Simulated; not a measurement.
## Two runs on TiSi

System: TiSi (Amm2, 2 atoms in the cell).
Method of the first run: DFT r2SCAN, scalar-relativistic, plane waves, PAW, no spin polarisation.

The structure derives from a Materials Project entry. Text and figures count atoms from 1; the logs count them from 0 in places.

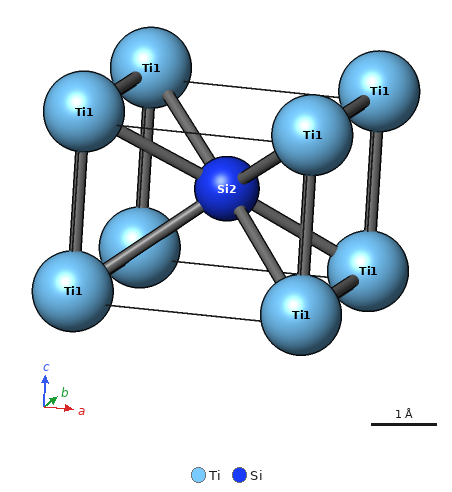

The structure as given in the input (ball-and-stick view of the cell of the calculation, seen slightly off an axis; atoms are numbered from 1 in the order of the input). An atom can appear more than once, as a periodic image.

The input, the first run:
```yaml
crystal:
  lattice:
    - [3.798949, 0.0, 0.0]
    - [0.0, 1.806697, 2.139481]
    - [0.0, -1.806697, 2.139481]
  atoms:
    - { symbol: Ti, position: [0.0, 0.044836, 0.044836] }
    - { symbol: Si, position: [0.5, 0.556664, 0.556664] }
basis:
  ecutwfc: 500
kpoints:
  mp_grid: { grid: [14, 20, 20] }
hamiltonian:
  xc: r2scan
scf:
  occupations: { method: gaussian, width: 0.15 }
output:
  forces: true
  stress: true
  eigenvalues: true
  write_density: true
  write_potential: true
  elf: true
  volumetric_format: npy
```

Command:
```bash
dft run input.yaml --threads 1 --pin off --max-ram 2560MiB --backend cpu --events-out ev --progress --plain --runs-dir out
```

Hardware: 1 thread of Arm Neoverse V1, 24 GiB of memory available, shared host.

Output, shortened to warnings, some set-up lines, iterations and results (the first run):
```
Basis set: ecut = 500 eV, 741 PW (Γ), exchange–correlation on 120×96×96 points (64 copies of the dense FFT grid, shifted against one another)
Symmetry: 4 space group operations
k-points: 888 of 5600 (time reversal used)
Initial density: superposition of atomic densities (neutral atoms: chi_scale 0, normalization atom), corrected by the library's trained network
[...]
SCF iter   1: F=—  HF=-3144.468555 eV  |F-HF|=—  |Δ(HF+E_count)|=         —  Δρ=1.37e-2  dr2=5.39e-2  dr2_τ=2.13e-2  ethr=1.77e-3  ⟨swp⟩=5.0  Hψ=59474  notcnv=0
SCF iter   2: F=—  HF=-3144.505925 eV  |F-HF|=—  |Δ(HF+E_count)|=   3.74e-2  Δρ=4.33e-3  dr2=3.36e-3  dr2_τ=7.87e-4  ethr=3.37e-4  ⟨swp⟩=2.9  Hψ=27546  notcnv=0  defer=1
SCF iter   3: F=—  HF=-3144.506607 eV  |F-HF|=—  |Δ(HF+E_count)|=   6.82e-4  Δρ=1.95e-3  dr2=6.57e-4  dr2_τ=4.67e-5  ethr=2.10e-5  ⟨swp⟩=2.0  Hψ=14423  notcnv=0  defer=1
SCF iter   4: F=—  HF=-3144.507026 eV  |F-HF|=—  |Δ(HF+E_count)|=   4.19e-4  Δρ=7.19e-4  dr2=2.42e-4  dr2_τ=1.14e-5  ethr=4.10e-6  ⟨swp⟩=2.6  Hψ=16802  notcnv=0  defer=1
SCF iter   5: F=—  HF=-3144.506994 eV  |F-HF|=—  |Δ(HF+E_count)|=   3.23e-5  Δρ=1.22e-4  dr2=1.64e-6  dr2_τ=2.25e-7  ethr=1.51e-6  ⟨swp⟩=2.2  Hψ=13177  notcnv=0  defer=1
SCF iter   6: F=—  HF=-3144.506997 eV  |F-HF|=—  |Δ(HF+E_count)|=   2.95e-6  Δρ=1.53e-5  dr2=3.83e-8  dr2_τ=2.46e-9  ethr=6.25e-10  ⟨swp⟩=5.9  Hψ=62877  notcnv=0
SCF iter   7: F=-3144.506997 eV  HF=-3144.506997 eV  |F-HF|=1.23e-9  |Δ(HF+E_count)|=   7.80e-9  Δρ=3.59e-6  dr2=1.56e-9  dr2_τ=7.00e-11  ethr=2.39e-10  ⟨swp⟩=5.0  Hψ=52672  …
SCF 1 converged in 7 iterations: F = -3144.506997 eV  dr2 = 1.56e-9
SCF converged after 7 iterations
Free energy (F): -3144.506997 eV
Harris-Foulkes:  -3144.506997 eV  (|F-HF|=1.23e-9)
Internal energy: -3144.494510 eV  (E = F + TS)
E sigma→0 (E₀):  -3144.500753 eV
Entropy (-TS):   -0.012486 eV (-6.243 meV/atom)
Fermi energy:    13.332817 eV
--- Per-component energies (eV) ---
  E_band       = -143.862767
  E_kinetic    = 316.706075
  E_local      = -956.451116  (includes V_loc(G=0)·N_el)
  E_nonlocal   = 32.229011
  E_hartree    = 410.697325
  E_xc         = -146.302320
  E_vxc        = -185.602264  (∫ρ·V_xc dr)
  E_paw        = -1576.686986  (= ΣΔE_a)
  E_vpaw       = -183.465544  (= ΣTr[D̂ρ^β])
  E_aug_tail   = 0.000097  (compensation charges beyond the density's cutoff)
  E_vtau       = 11.325811  (kinetic-family band-sum trace: ∫τ·v_τ [+ j·A + Jᵃ·Aᵃ] dr)
  E_ewald      = -1224.356707
  E_core_change = -0.329890  (= ΣΔE_core)
  E_smearing   = -0.012486  (= −TS)
  E_closure    = 0.000000  (closes the sum)
  Σ components = -3144.506997   (vs F -3144.506997, Δ=0.00e0)
--- Forces (eV/Å), atoms counted from 1 ---
  atom   1  Ti    -0.00000000     0.00000000     0.04345575
  atom   2  Si     0.00000000    -0.00000000    -0.04342783
  max |Σ_I F_I| component: 2.79e-5 eV/Å
--- Stress (GPa, compression-positive) ---
       -1.449593      -0.000000      -0.000000
       -0.000000      -1.118603       0.000000
       -0.000000       0.000000      -3.208344
  P = ⅓ Tr σ = -1.9255 GPa (-19.255 kbar)
```

The input of the second run differs as follows (lines with − go, lines with + come):
```diff
-  mp_grid: { grid: [14, 20, 20] }
+  mp_grid: { grid: [12, 18, 18] }
```

Predict how the results change.

The free energy of the second run is 0.33 meV per atom lower, which measures how much it depends on this numerical setting. The number of SCF iterations is the same. The irreducible k-points go from 888 to 637.

Output, shortened to warnings, some set-up lines, iterations and results (the second run):
```
Basis set: ecut = 500 eV, 741 PW (Γ), exchange–correlation on 120×96×96 points (64 copies of the dense FFT grid, shifted against one another)
Symmetry: 4 space group operations
k-points: 637 of 3888 (time reversal used)
Initial density: superposition of atomic densities (neutral atoms: chi_scale 0, normalization atom), corrected by the library's trained network
[...]
SCF iter   1: F=—  HF=-3144.469360 eV  |F-HF|=—  |Δ(HF+E_count)|=         —  Δρ=1.38e-2  dr2=5.48e-2  dr2_τ=2.12e-2  ethr=1.77e-3  ⟨swp⟩=5.0  Hψ=42732  notcnv=0
SCF iter   2: F=—  HF=-3144.506567 eV  |F-HF|=—  |Δ(HF+E_count)|=   3.72e-2  Δρ=4.30e-3  dr2=3.32e-3  dr2_τ=8.05e-4  ethr=3.42e-4  ⟨swp⟩=2.9  Hψ=19767  notcnv=0
SCF iter   3: F=—  HF=-3144.507252 eV  |F-HF|=—  |Δ(HF+E_count)|=   6.85e-4  Δρ=1.96e-3  dr2=6.43e-4  dr2_τ=4.73e-5  ethr=2.08e-5  ⟨swp⟩=2.0  Hψ=10301  notcnv=0
SCF iter   4: F=—  HF=-3144.507681 eV  |F-HF|=—  |Δ(HF+E_count)|=   4.29e-4  Δρ=6.99e-4  dr2=2.30e-4  dr2_τ=1.06e-5  ethr=4.02e-6  ⟨swp⟩=2.5  Hψ=12090  notcnv=0
SCF iter   5: F=—  HF=-3144.507650 eV  |F-HF|=—  |Δ(HF+E_count)|=   3.04e-5  Δρ=1.22e-4  dr2=1.81e-6  dr2_τ=2.18e-7  ethr=1.44e-6  ⟨swp⟩=2.2  Hψ=9437  notcnv=0
SCF iter   6: F=—  HF=-3144.507653 eV  |F-HF|=—  |Δ(HF+E_count)|=   3.10e-6  Δρ=1.55e-5  dr2=3.64e-8  dr2_τ=2.59e-9  ethr=6.25e-10  ⟨swp⟩=5.9  Hψ=44928  notcnv=0
SCF iter   7: F=-3144.507653 eV  HF=-3144.507653 eV  |F-HF|=1.32e-9  |Δ(HF+E_count)|=   1.00e-8  Δρ=3.66e-6  dr2=1.57e-9  dr2_τ=6.85e-11  ethr=2.28e-10  ⟨swp⟩=4.9  Hψ=37964  …
SCF 1 converged in 7 iterations: F = -3144.507653 eV  dr2 = 1.57e-9
SCF converged after 7 iterations
Free energy (F): -3144.507653 eV
Harris-Foulkes:  -3144.507653 eV  (|F-HF|=1.32e-9)
Internal energy: -3144.495865 eV  (E = F + TS)
E sigma→0 (E₀):  -3144.501759 eV
Entropy (-TS):   -0.011789 eV (-5.894 meV/atom)
Fermi energy:    13.328545 eV
--- Per-component energies (eV) ---
  E_band       = -143.877287
  E_kinetic    = 316.701189
  E_local      = -956.435829  (includes V_loc(G=0)·N_el)
  E_nonlocal   = 32.229131
  E_hartree    = 410.683259
  E_xc         = -146.301987
  E_vxc        = -185.601134  (∫ρ·V_xc dr)
  E_paw        = -1576.685127  (= ΣΔE_a)
  E_vpaw       = -183.463161  (= ΣTr[D̂ρ^β])
  E_aug_tail   = 0.000097  (compensation charges beyond the density's cutoff)
  E_vtau       = 11.325449  (kinetic-family band-sum trace: ∫τ·v_τ [+ j·A + Jᵃ·Aᵃ] dr)
  E_ewald      = -1224.356707
  E_core_change = -0.329890  (= ΣΔE_core)
  E_smearing   = -0.011789  (= −TS)
  E_closure    = -0.000000  (closes the sum)
  Σ components = -3144.507653   (vs F -3144.507653, Δ=0.00e0)
--- Forces (eV/Å), atoms counted from 1 ---
  atom   1  Ti    -0.00000000     0.00000000     0.04280731
  atom   2  Si     0.00000000    -0.00000000    -0.04277870
  max |Σ_I F_I| component: 2.86e-5 eV/Å
--- Stress (GPa, compression-positive) ---
       -1.291699      -0.000000      -0.000000
       -0.000000      -1.239344       0.000000
       -0.000000       0.000000      -3.293957
  P = ⅓ Tr σ = -1.9417 GPa (-19.417 kbar)
```

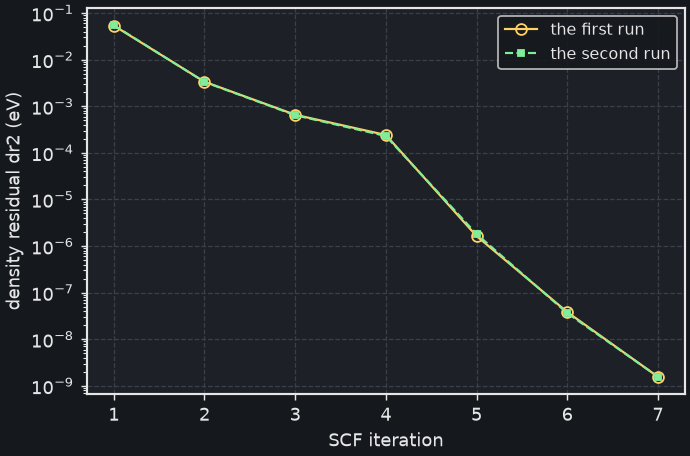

Convergence of the two runs: density residual dr2 against the SCF iteration. The first run takes 7 iterations in all, and the second run takes 7.

The two runs side by side:

```tsv
quantity	the first run	the second run
outcome	converged	converged
free energy per atom (eV)	−1572.2535	−1572.2538
energy per atom, smearing taken to zero (eV)	−1572.2504	−1572.2509
gap on the mesh (eV)	0.00	0.00
pressure (GPa)	−1.93	−1.94
largest force (eV/Å)	0.043	0.043
SCF iterations	7	7
irreducible k-points	888	637
plane waves at Γ	741	741
wall time (shared host)	2.2 min	96 s
```
